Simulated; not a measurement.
# CdPS3: a relaxation, part 2 of 2

The task: find the equilibrium cell of CdPS3.

DFT PBE+D3(BJ), scalar-relativistic, plane waves, PAW.

**3. The relaxation**

Contents of input.yaml:

```yaml
crystal:
  lattice:
    - [3.1267805114, -5.4155216988, 0.0]
    - [3.1267805114, 5.4155216988, 0.0]
    - [-2.0175180638, 0.0, 6.7914666401]
  atoms:
    - { symbol: Cd, position: [0.33301268, 0.66698732, 0.0] }
    - { symbol: Cd, position: [0.66698732, 0.33301268, 0.0] }
    - { symbol: P, position: [0.05312174, 0.05312174, 0.1647807] }
    - { symbol: P, position: [0.94687826, 0.94687826, 0.8352193] }
    - { symbol: S, position: [0.39090417, 0.08003226, 0.24892263] }
    - { symbol: S, position: [0.91996774, 0.60909583, 0.75107737] }
    - { symbol: S, position: [0.23149895, 0.23149895, 0.75238779] }
    - { symbol: S, position: [0.76850105, 0.76850105, 0.24761221] }
    - { symbol: S, position: [0.60909583, 0.91996774, 0.75107737] }
    - { symbol: S, position: [0.08003226, 0.39090417, 0.24892263] }
basis:
  ecutwfc: 420
kpoints:
  mp_grid: { grid: [6, 6, 4] }
hamiltonian:
  xc: pbe
  dispersion: d3bj
scf:
  occupations: { method: gaussian, width: 0.02 }
output:
  forces: true
  stress: true
  eigenvalues: true
relax:
  adjacent_minimum: "off"
  f_tol: 0.005
  max_steps: 80
  cell: { stress_tol: 0.05 }
```

Launch:

```console
$ dft run input.yaml --threads 2 --pin off --max-ram 5120MiB --backend cpu --events-out ev --progress --plain --runs-dir out
```

Standard output:

```text
Warning: RAYON_NUM_THREADS=2 ignored (pool sized by the plan → 2); use --threads N
Engine: dft, aarch64-unknown-linux-gnu
Pseudopotentials: kind: paw
Pseudopotential: Cd, paw, valence charge 20, recommended cutoff 420 eV (normal), Cd.paw
Pseudopotential: P, paw, valence charge 5, recommended cutoff 420 eV (normal), P.paw
Pseudopotential: S, paw, valence charge 6, recommended cutoff 420 eV (normal), S.paw
Functional definition: PBE
  parameter kappa = 0.804
  parameter beta = 0.06672455060314922
  exchange = pbe_x(kappa = kappa, mu = beta*pi^2/3)
  correlation = pbe_c(beta = beta)
Crystal: 10 atoms, lattice volume = 230.002 Å³
Basis set: ecut = 420 eV, 4511 PW (Γ), exchange–correlation on 90×90×96 points (8 copies of the dense FFT grid, shifted against one another)
Bands: 53, of which v1, the nominal top of the filled ones, is band 43 counted from 1 (42 counted from 0)
Symmetry: 4 space group operations
Space group: C2/m (ITA 12), of the structure as read, at distance tolerance 6.1e-5 Å
k-points: 47 of 144
Non-local potential: Cd, projectors of the file, l = 0: 3, l = 1: 2, l = 2: 2, l = 3: 1
Non-local potential: P, projectors of the file, l = 0: 2, l = 1: 2, l = 2: 2
Non-local potential: S, projectors of the file, l = 0: 2, l = 1: 2, l = 2: 2
PAW form: soft (Blöchl's): semilocal exchange-correlation on the pseudo side does not see the compensation charge
PAW one-centre angular grid: Cd, 590 points (default); XC on 64 Gauss nodes
PAW one-centre angular grid: P, 110 points (default); XC on 64 Gauss nodes
PAW one-centre angular grid: S, 110 points (default); XC on 64 Gauss nodes
Initial density: superposition of atomic densities (neutral atoms: chi_scale 0, normalization atom), corrected by the library's trained network
Initial wavefunctions: pseudopotential atomic-orbital guess
Functional: x = pbe(κ = 0.804, μ = 0.2195149727645171), c = pbe(β = 0.06672455060314922)
SCF iter   1: F=—  HF=-23439.748987 eV  |F-HF|=—  |Δ(HF+E_count)|=         —  Δρ=1.08e-3  dr2=3.33e-3  ethr=1.77e-3  ⟨swp⟩=9.1  Hψ=11925  notcnv=0  defer=1
preconditioner: auto → Resta (q_TF=auto, 2.316 Å⁻¹)  ε∞=4.9  [insulator: Δε(μ)=1.749 eV  Ē_g=10.371 eV  σ=0.020 eV  W_gap=1.00  n_scr=42 (ndim 8)  ℏωp=20.5 eV  f_vac=0.083  D(μ)=0.00/eV (n_scr^D=0)  ε∞_Penn≈4.9]
SCF iter   2: F=—  HF=-23439.746500 eV  |F-HF|=—  |Δ(HF+E_count)|=   2.49e-3  Δρ=6.28e-4  dr2=9.61e-4  ethr=3.88e-6  ⟨swp⟩=3.0  Hψ=5988  notcnv=0  defer=125
SCF iter   3: F=—  HF=-23439.746853 eV  |F-HF|=—  |Δ(HF+E_count)|=   3.53e-4  Δρ=3.56e-4  dr2=1.90e-4  ethr=1.12e-6  ⟨swp⟩=2.0  Hψ=3005  notcnv=0  defer=125
SCF iter   4: F=—  HF=-23439.747257 eV  |F-HF|=—  |Δ(HF+E_count)|=   4.04e-4  Δρ=6.49e-5  dr2=1.90e-5  ethr=2.21e-7  ⟨swp⟩=2.0  Hψ=4005  notcnv=0  defer=125
SCF iter   5: F=—  HF=-23439.747557 eV  |F-HF|=—  |Δ(HF+E_count)|=   3.00e-4  Δρ=2.29e-5  dr2=2.25e-6  ethr=2.21e-8  ⟨swp⟩=2.0  Hψ=3160  notcnv=0  defer=125
SCF iter   6: F=—  HF=-23439.747557 eV  |F-HF|=—  |Δ(HF+E_count)|=   5.01e-7  Δρ=6.35e-6  dr2=1.93e-7  ethr=2.62e-9  ⟨swp⟩=2.0  Hψ=3178  notcnv=0  defer=125
SCF iter   7: F=-23439.747557 eV  HF=-23439.747557 eV  |F-HF|=6.41e-9  |Δ(HF+E_count)|=   4.28e-8  Δρ=1.27e-6  dr2=5.72e-9  ethr=1.16e-10  ⟨swp⟩=12.7  Hψ=11358  notcnv=0
SCF 1 converged in 7 iterations: F = -23439.747557 eV  dr2 = 5.72e-9
relax step   1: F+E_penalty+E_count = -23439.74755742 eV  Δ(F+E_penalty+E_count) = +0.000e0 eV  max|allowed force component| = 3.297e-1 eV/Å  Δτ_max = 0.0000 Å  P = -0.098 GPa  Ω = 230.002 Å³  (7 SCF iters, dr2 threshold 1.00e-7 eV, accepted)
Crystal: 10 atoms, lattice volume = 210.318 Å³
Basis set: ecut = 420 eV, 4107 PW (Γ), exchange–correlation on 90×90×96 points (8 copies of the dense FFT grid, shifted against one another)
Initial density: handed on by an earlier stage of this run
Initial wavefunctions: those handed on with the density
iter 1 solved again at ethr=2.03e-4 eV; its pass at ethr=3.10e-3 eV (dr2=1.75e-1 eV) is discarded
SCF iter   1: F=—  HF=-23439.798192 eV  |F-HF|=—  |Δ(HF+E_count)|=         —  Δρ=8.50e-3  dr2=1.72e-1  ethr=2.03e-4  ⟨swp⟩=2.5  Hψ=13158  notcnv=0
preconditioner: auto → Resta (q_TF=auto, 2.351 Å⁻¹)  ε∞=5.2  [insulator: Δε(μ)=1.886 eV  Ē_g=10.408 eV  σ=0.020 eV  W_gap=1.00  n_scr=42 (ndim 8)  ℏωp=21.4 eV  f_vac=0.020  D(μ)=0.00/eV (n_scr^D=0)  ε∞_Penn≈5.2]
SCF iter   2: F=—  HF=-23439.766113 eV  |F-HF|=—  |Δ(HF+E_count)|=   3.21e-2  Δρ=4.63e-3  dr2=4.13e-2  ethr=2.00e-4  ⟨swp⟩=3.3  Hψ=3667  notcnv=0
SCF iter   3: F=—  HF=-23439.758291 eV  |F-HF|=—  |Δ(HF+E_count)|=   7.82e-3  Δρ=9.10e-4  dr2=2.51e-3  ethr=4.80e-5  ⟨swp⟩=3.1  Hψ=3845  notcnv=0
SCF iter   4: F=—  HF=-23439.758418 eV  |F-HF|=—  |Δ(HF+E_count)|=   1.27e-4  Δρ=3.36e-4  dr2=2.99e-4  ethr=2.92e-6  ⟨swp⟩=2.0  Hψ=4187  notcnv=0  defer=1
SCF iter   5: F=—  HF=-23439.758754 eV  |F-HF|=—  |Δ(HF+E_count)|=   3.36e-4  Δρ=1.31e-4  dr2=3.86e-5  ethr=3.47e-7  ⟨swp⟩=2.1  Hψ=3973  notcnv=0  defer=1
SCF iter   6: F=—  HF=-23439.758811 eV  |F-HF|=—  |Δ(HF+E_count)|=   5.70e-5  Δρ=2.06e-5  dr2=1.04e-6  ethr=4.49e-8  ⟨swp⟩=2.0  Hψ=3979  notcnv=0  defer=1
SCF iter   7: F=-23439.758814 eV  HF=-23439.758814 eV  |F-HF|=1.07e-7  |Δ(HF+E_count)|=   3.31e-6  Δρ=7.08e-6  dr2=2.40e-7  ethr=1.16e-9  ⟨swp⟩=9.9  Hψ=11866  notcnv=0
SCF 2 converged in 7 iterations: F = -23439.758814 eV  dr2 = 2.40e-7
relax step   2: F+E_penalty+E_count = -23439.75881423 eV  Δ(F+E_penalty+E_count) = -1.126e-2 eV  max|allowed force component| = 3.738e-1 eV/Å  Δτ_max = 0.1396 Å  P = +0.595 GPa  Ω = 210.318 Å³  energy of the carried Pulay correction = +2.897e-3 eV  (7 SCF iters, dr2 threshold 1.00e-6 eV, accepted)
Crystal: 10 atoms, lattice volume = 218.758 Å³
Basis set: ecut = 420 eV, 4311 PW (Γ), exchange–correlation on 90×90×96 points (8 copies of the dense FFT grid, shifted against one another)
iter 1 solved again at ethr=4.59e-5 eV; its pass at ethr=3.10e-3 eV (dr2=3.95e-2 eV) is discarded
SCF iter   1: F=—  HF=-23439.827276 eV  |F-HF|=—  |Δ(HF+E_count)|=         —  Δρ=3.87e-3  dr2=3.94e-2  ethr=4.59e-5  ⟨swp⟩=3.7  Hψ=12714  notcnv=0  defer=1
preconditioner: auto → Resta (q_TF=auto, 2.335 Å⁻¹)  ε∞=5.2  [insulator: Δε(μ)=1.838 eV  Ē_g=10.309 eV  σ=0.020 eV  W_gap=1.00  n_scr=42 (ndim 8)  ℏωp=21.0 eV  f_vac=0.050  D(μ)=0.00/eV (n_scr^D=0)  ε∞_Penn≈5.2]
SCF iter   2: F=—  HF=-23439.819545 eV  |F-HF|=—  |Δ(HF+E_count)|=   7.73e-3  Δρ=2.10e-3  dr2=1.04e-2  ethr=4.59e-5  ⟨swp⟩=3.4  Hψ=3687  notcnv=0  defer=1
SCF iter   3: F=—  HF=-23439.817359 eV  |F-HF|=—  |Δ(HF+E_count)|=   2.19e-3  Δρ=4.02e-4  dr2=6.28e-4  ethr=1.21e-5  ⟨swp⟩=2.0  Hψ=3535  notcnv=0  defer=1
SCF iter   4: F=—  HF=-23439.817300 eV  |F-HF|=—  |Δ(HF+E_count)|=   5.89e-5  Δρ=1.72e-4  dr2=8.10e-5  ethr=7.30e-7  ⟨swp⟩=2.3  Hψ=4275  notcnv=0  defer=1
SCF iter   5: F=—  HF=-23439.817352 eV  |F-HF|=—  |Δ(HF+E_count)|=   5.20e-5  Δρ=6.83e-5  dr2=1.05e-5  ethr=9.42e-8  ⟨swp⟩=2.0  Hψ=4264  notcnv=0  defer=1
SCF iter   6: F=-23439.817367 eV  HF=-23439.817366 eV  |F-HF|=1.01e-6  |Δ(HF+E_count)|=   1.38e-5  Δρ=1.13e-5  dr2=3.30e-7  ethr=1.16e-9  ⟨swp⟩=6.4  Hψ=13302  notcnv=0
SCF 3 converged in 6 iterations: F = -23439.817367 eV  dr2 = 3.30e-7
relax step   3: F+E_penalty+E_count = -23439.81736708 eV  Δ(F+E_penalty+E_count) = -5.855e-2 eV  max|allowed force component| = 6.208e-2 eV/Å  Δτ_max = 0.0602 Å  P = -0.082 GPa  Ω = 218.758 Å³  energy of the carried Pulay correction = +1.623e-3 eV  (6 SCF iters, dr2 threshold 1.00e-6 eV, accepted)
[... 10 lines left out ...]
relax step   4: F+E_penalty+E_count = -23439.81809314 eV  Δ(F+E_penalty+E_count) = -7.261e-4 eV  max|allowed force component| = 1.009e-1 eV/Å  Δτ_max = 0.0164 Å  P = +0.302 GPa  Ω = 215.919 Å³  energy of the carried Pulay correction = +2.046e-3 eV  (5 SCF iters, dr2 threshold 5.89e-7 eV, accepted)
[... 10 lines left out ...]
relax step   5: F+E_penalty+E_count = -23439.82261005 eV  Δ(F+E_penalty+E_count) = -4.517e-3 eV  max|allowed force component| = 1.373e-2 eV/Å  Δτ_max = 0.0155 Å  P = -0.019 GPa  Ω = 216.386 Å³  energy of the carried Pulay correction = +1.976e-3 eV  (5 SCF iters, dr2 threshold 7.80e-7 eV, accepted)
[... 10 lines left out ...]
relax step   6: F+E_penalty+E_count = -23439.82271760 eV  Δ(F+E_penalty+E_count) = -1.076e-4 eV  max|allowed force component| = 5.168e-3 eV/Å  Δτ_max = 0.0033 Å  P = -0.004 GPa  Ω = 216.466 Å³  energy of the carried Pulay correction = +1.964e-3 eV  (5 SCF iters, dr2 threshold 1.18e-8 eV, accepted)
[... 11 lines left out ...]
relax step   7: F+E_penalty+E_count = -23439.82282083 eV  Δ(F+E_penalty+E_count) = -1.032e-4 eV  max|allowed force component| = 6.225e-3 eV/Å  Δτ_max = 0.0052 Å  P = +0.003 GPa  Ω = 216.376 Å³  energy of the carried Pulay correction = +1.978e-3 eV  (7 SCF iters, dr2 threshold 1.67e-9 eV, accepted)
[... 9 lines left out ...]
relax step   8: F+E_penalty+E_count = -23439.82285111 eV  Δ(F+E_penalty+E_count) = -3.028e-5 eV  max|allowed force component| = 8.103e-4 eV/Å  Δτ_max = 0.0020 Å  P = -0.001 GPa  Ω = 216.385 Å³  energy of the carried Pulay correction = +1.977e-3 eV  (5 SCF iters, dr2 threshold 2.42e-9 eV, accepted)
Initial wavefunctions: pseudopotential atomic-orbital guess (no wavefunctions were taken with the density)
iter 1 solved again at ethr=1.78e-6 eV; its pass at ethr=3.10e-3 eV (dr2=1.53e-3 eV) is discarded
SCF iter   1: F=—  HF=-23439.821119 eV  |F-HF|=—  |Δ(HF+E_count)|=         —  Δρ=9.50e-5  dr2=3.13e-6  ethr=1.78e-6  ⟨swp⟩=3.7  Hψ=18482  notcnv=0
eigensolver tolerance schedule: the retry pair's looser diagonalisation over-reported the residual by 487.81 of it (diagonalisation noise at 0.39 of the residual, at the tolerance the schedule requests for it); recorded, not acted on — ethr = c·dr2/N_el stays at c = 1.0e-1
preconditioner: auto → Resta (q_TF=auto, 2.339 Å⁻¹)  ε∞=5.2  [insulator: Δε(μ)=1.805 eV  Ē_g=10.347 eV  σ=0.020 eV  W_gap=1.00  n_scr=42 (ndim 8)  ℏωp=21.1 eV  f_vac=0.036  D(μ)=0.00/eV (n_scr^D=0)  ε∞_Penn≈5.2]
SCF iter   2: F=—  HF=-23439.821054 eV  |F-HF|=—  |Δ(HF+E_count)|=   6.50e-5  Δρ=4.47e-5  dr2=8.40e-7  ethr=3.64e-9  ⟨swp⟩=3.0  Hψ=5180  notcnv=0
SCF iter   3: F=—  HF=-23439.821055 eV  |F-HF|=—  |Δ(HF+E_count)|=   9.29e-7  Δρ=1.24e-5  dr2=5.49e-8  ethr=9.77e-10  ⟨swp⟩=2.0  Hψ=3537  notcnv=0
SCF iter   4: F=—  HF=-23439.821055 eV  |F-HF|=—  |Δ(HF+E_count)|=   7.06e-8  Δρ=9.09e-7  dr2=6.81e-10  ethr=6.38e-11  ⟨swp⟩=2.2  Hψ=4218  notcnv=0
SCF iter   5: F=-23439.821055 eV  HF=-23439.821055 eV  |F-HF|=1.09e-11  |Δ(HF+E_count)|=  6.73e-10  Δρ=1.45e-7  dr2=5.36e-11  ethr=1.00e-12  ⟨swp⟩=7.3  Hψ=11122  notcnv=0
SCF 9 converged in 5 iterations: F = -23439.821055 eV  dr2 = 5.36e-11
relax step   9: F+E_penalty+E_count = -23439.82105477 eV  Δ(F+E_penalty+E_count) = +1.796e-3 eV  max|allowed force component| = 8.093e-4 eV/Å  Δτ_max = 0.0000 Å  P = -0.003 GPa  Ω = 216.385 Å³  stress off target by 7.47e-3 GPa  SCF on the basis re-selected at this cell (its energy is not comparable with the rows above)  (5 SCF iters)
basis re-selected at this cell: Δ(F+E_penalty+E_count) = +1.796e-3 eV, ΔP = -0.002 GPa vs the last step (what re-selecting the basis moved, of the pressure what is left beyond the Pulay correction that the steps carried, after the strain that the cell walked since its last selection, with what the two solves' SCF thresholds leave and, on support functions, any second-order correction that the steps lacked; it is no measure of the basis error at this ecutwfc). This SCF's stress stands 7.47e-3 GPa from its target on what of the cell is left free (relax.cell.stress_tol is 5.00e-2 GPa) and its largest allowed force component is 8.09e-4 eV/Å (relax.f_tol is 5.00e-3 eV/Å): within both
SCF converged after 5 iterations
Free energy (F): -23439.821055 eV
Harris-Foulkes:  -23439.821055 eV  (|F-HF|=1.09e-11)
Internal energy: -23439.821055 eV  (E = F + TS)
E sigma→0 (E₀):  -23439.821055 eV
Fermi energy:    7.254378 eV
--- Per-component energies (eV) ---
  E_band       = -1053.726595
  E_kinetic    = 1797.065985
  E_local      = -10409.351668  (includes V_loc(G=0)·N_el)
  E_nonlocal   = 306.692467
  E_hartree    = 4735.290954
  E_xc         = -1060.253133
  E_vxc        = -1090.790994  (∫ρ·V_xc dr)
  E_paw        = -12908.699056  (= ΣΔE_a)
  E_vpaw       = -1127.923913  (= ΣTr[D̂ρ^β])
  E_aug_tail   = 0.000044  (compensation charges beyond the density's cutoff)
  E_ewald      = -5897.376304
  E_disp       = -3.190344  (pairwise vdW)
  E_smearing   = -0.000000  (= −TS)
  E_closure    = -0.000000  (closes the sum)
  Σ components = -23439.821055   (vs F -23439.821055, Δ=0.00e0)
--- Forces (eV/Å), atoms counted from 1 ---
  atom   1  Cd     0.00000000     0.00080927     0.00000000
  atom   2  Cd     0.00000000    -0.00080927     0.00000000
  atom   3  P      0.00038164     0.00000000    -0.00028131
  atom   4  P     -0.00038164     0.00000000     0.00028131
  atom   5  S      0.00023977     0.00008946    -0.00009706
  atom   6  S     -0.00023977     0.00008946     0.00009706
  atom   7  S      0.00001172     0.00000000    -0.00036073
  atom   8  S     -0.00001172     0.00000000     0.00036073
  atom   9  S     -0.00023977    -0.00008946     0.00009706
  atom  10  S      0.00023977    -0.00008946    -0.00009706
  max |Σ_I F_I| component: 5.42e-20 eV/Å
--- Stress (GPa, compression-positive) ---
        0.003783       0.000000       0.000239
        0.000000      -0.007471       0.000000
        0.000238       0.000000      -0.005113
  P = ⅓ Tr σ = -0.0029 GPa (-0.029 kbar)
--- Band table (eV; the first three rows and the last of 47) ---
  k-point 0: bands = ["-95.2519", "-95.2518", "-56.3420", "-56.3399", "-56.3382", "-56.3364", "-56.3078", "-56.3075", "-9.3267", "-8.1394", "-6.2293", "-6.2038", "-5.9689", "-5.9562", "-3.4877", "-1.5425", "-1.5198", "-1.5066", "-1.3944", "-1.3851", "-1.3072", "-1.2032", "-1.1985", "-1.1639", "-1.1544", "-1.1497", "-0.0927", "1.3976", "1.5268", "1.5689", "1.5866", "2.8786", "3.8083", "3.8681", "4.3293", "4.4867", "4.5657", "4.8587", "5.0898", "5.1929", "5.3035", "5.7816", "5.8367", "8.1570", "9.5050", "9.7588", "9.9803", "10.4202", "10.4272", "10.8041", "11.1514", "11.7546", "12.2684"]
  k-point 1: bands = ["-95.2519", "-95.2518", "-56.3420", "-56.3399", "-56.3382", "-56.3363", "-56.3078", "-56.3074", "-9.2801", "-8.2229", "-6.2274", "-6.2045", "-5.9718", "-5.9552", "-3.3783", "-1.6158", "-1.5134", "-1.5131", "-1.3938", "-1.3834", "-1.3022", "-1.2032", "-1.1973", "-1.1620", "-1.1581", "-1.1511", "0.0161", "1.4492", "1.4728", "1.5733", "1.5935", "2.8587", "3.4854", "4.0273", "4.2216", "4.2849", "4.6693", "4.9917", "5.0171", "5.1777", "5.2146", "5.8363", "5.8629", "8.4397", "9.4274", "9.9699", "9.9797", "10.2717", "10.3113", "11.2944", "11.3183", "11.3478", "12.2242"]
  k-point 2: bands = ["-95.2519", "-95.2518", "-56.3420", "-56.3399", "-56.3382", "-56.3363", "-56.3078", "-56.3074", "-9.2263", "-8.3125", "-6.2245", "-6.2052", "-5.9757", "-5.9542", "-3.2630", "-1.6944", "-1.5190", "-1.5069", "-1.3932", "-1.3836", "-1.2991", "-1.2029", "-1.1973", "-1.1661", "-1.1561", "-1.1470", "0.1451", "1.4261", "1.5076", "1.5679", "1.5689", "2.8976", "3.1948", "3.8460", "4.1999", "4.5000", "4.6801", "4.8785", "4.9879", "5.1514", "5.2151", "5.8882", "5.9068", "8.7617", "9.1739", "9.8811", "10.0541", "10.4986", "10.5132", "10.7437", "11.4154", "11.7229", "12.1884"]
  k-point 46: bands = ["-95.2519", "-95.2518", "-56.3421", "-56.3398", "-56.3376", "-56.3369", "-56.3077", "-56.3075", "-9.1125", "-8.2054", "-6.4797", "-6.2241", "-6.2207", "-6.1496", "-2.8465", "-2.1376", "-1.4205", "-1.3726", "-1.3568", "-1.3547", "-1.2821", "-1.2255", "-1.1711", "-1.1535", "-1.1517", "-0.4298", "0.5068", "1.2813", "1.4641", "1.7597", "1.9423", "2.4541", "3.5141", "3.5635", "3.5806", "3.9880", "4.4844", "4.7859", "4.9395", "4.9504", "5.5022", "5.7802", "5.9889", "9.2540", "9.4272", "9.7947", "9.8683", "9.9318", "10.1110", "10.9917", "11.4147", "11.6514", "12.0185"]
--- Relaxed structure (8 steps of the walk, 8 accepted, 1 SCFs on fresh bases) ---
  F+E_penalty+E_count = -23439.82105477 eV   max|allowed force component| = 8.093e-4 eV/Å   (the final SCF, on the basis selected at the relaxed cell)
  cell:  # Å, volume = 216.3847 Å³
    - [3.098761965449667, -5.369752122976394, -0.007910545219522318]
    - [3.098761965449667, 5.369752122976394, -0.007910545219522318]
    - [-2.0166213847390306, -2.1373362813749127e-32, 6.507254687862964]
  atoms:
    - { symbol: Cd, position: [0.33191017782561444, 0.6680898221743854, 4.336808689942018e-19] }
    - { symbol: Cd, position: [0.6680898221743854, 0.33191017782561444, 4.336808689942018e-19] }
    - { symbol: P, position: [0.055938457024627256, 0.055938457024627256, 0.1729079925146691] }
    - { symbol: P, position: [0.9440615429753725, 0.9440615429753725, 0.8270920074853308] }
    - { symbol: S, position: [0.39999252734910296, 0.08476290370681497, 0.2634114103827449] }
    - { symbol: S, position: [0.9152370962931847, 0.6000074726508967, 0.7365885896172546] }
    - { symbol: S, position: [0.23289141762233495, 0.23289141762233495, 0.7419184524388674] }
    - { symbol: S, position: [0.7671085823776651, 0.7671085823776651, 0.2580815475611322] }
    - { symbol: S, position: [0.6000074726508967, 0.9152370962931847, 0.7365885896172546] }
    - { symbol: S, position: [0.08476290370681497, 0.39999252734910296, 0.2634114103827449] }
```

Run time: 2 min. Hardware: 2 threads of Arm Neoverse V2, shared host; peak memory 0.78 GiB.

Relaxation path:

| step | energy from step 1 (eV/cell) | largest force component (eV/Å) | pressure (GPa) | volume (Å³) |
| --- | --- | --- | --- | --- |
| 1 | 0.0000 | 0.3297 | -0.10 | 230.00 |
| 2 | -0.0113 | 0.3738 | 0.59 | 210.32 |
| 3 | -0.0698 | 0.0621 | -0.08 | 218.76 |
| 4 | -0.0705 | 0.1009 | 0.30 | 215.92 |
| 5 | -0.0751 | 0.0137 | -0.02 | 216.39 |
| 6 | -0.0752 | 0.0052 | 0.00 | 216.47 |
| 7 | -0.0753 | 0.0062 | 0.00 | 216.38 |
| 8 | -0.0753 | 0.0008 | 0.00 | 216.38 |
| 9 | -0.0735 | 0.0008 | 0.00 | 216.38 |

Step 1 is the start. Step 9 repeats the geometry before it on a plane-wave basis chosen anew for that cell, so its energy need not be comparable with the rows above.

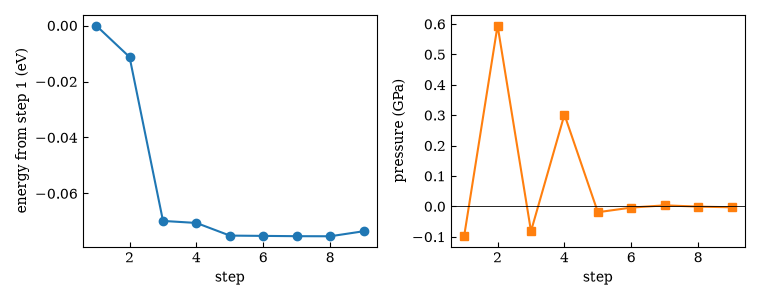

Energy and pressure along the relaxation.

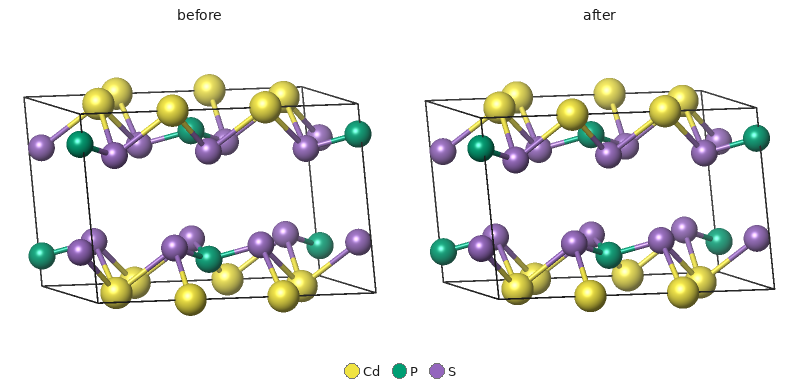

The structure before (left) and after (right) the relaxation, drawn at the same scale.

Lengths and angles in the start's conventional setting:

|  | before | after | change |
| --- | --- | --- | --- |
| a (Å) | 6.254 | 6.198 | -0.9 % |
| b (Å) | 10.831 | 10.740 | -0.8 % |
| c (Å) | 7.085 | 6.813 | -3.8 % |
| β (°) | 106.54 | 107.36 | +0.8 % |
| volume (Å³/atom) | 23.00 | 21.64 | -5.9 % |
| shortest distance (Å) | 2.026 | 2.038 | +0.6 % |
| space group (0.01 Å) | C2/m | C2/m | same |

The run keeps the 4 symmetry operations of the start, so it could not have lowered the symmetry.

**4. Results**

The summary covers parts 1 to 2. Changes of volume or cell count from the first structure of part 1.

```
                   quantity                                                                        value
relaxed cell (conventional)  a = 6.198 Å, b = 10.740 Å, c = 6.813 Å, α = 90.00°, β = 107.36°, γ = 90.00°
       space group (0.01 Å)                                                                C2/m (No. 12)
                     volume                                                                21.64 Å³/atom
            gap on the mesh                                                                      1.81 eV
```

In words: The relaxed volume is 5.9 % smaller than at the start. The shape changed too: the edges of the input's cell moved by -0.9, -0.9, -3.8 %.

The gaps are Kohn-Sham values of a semilocal functional, not quasiparticle or optical gaps. Such gaps usually fall short of the measured ones.
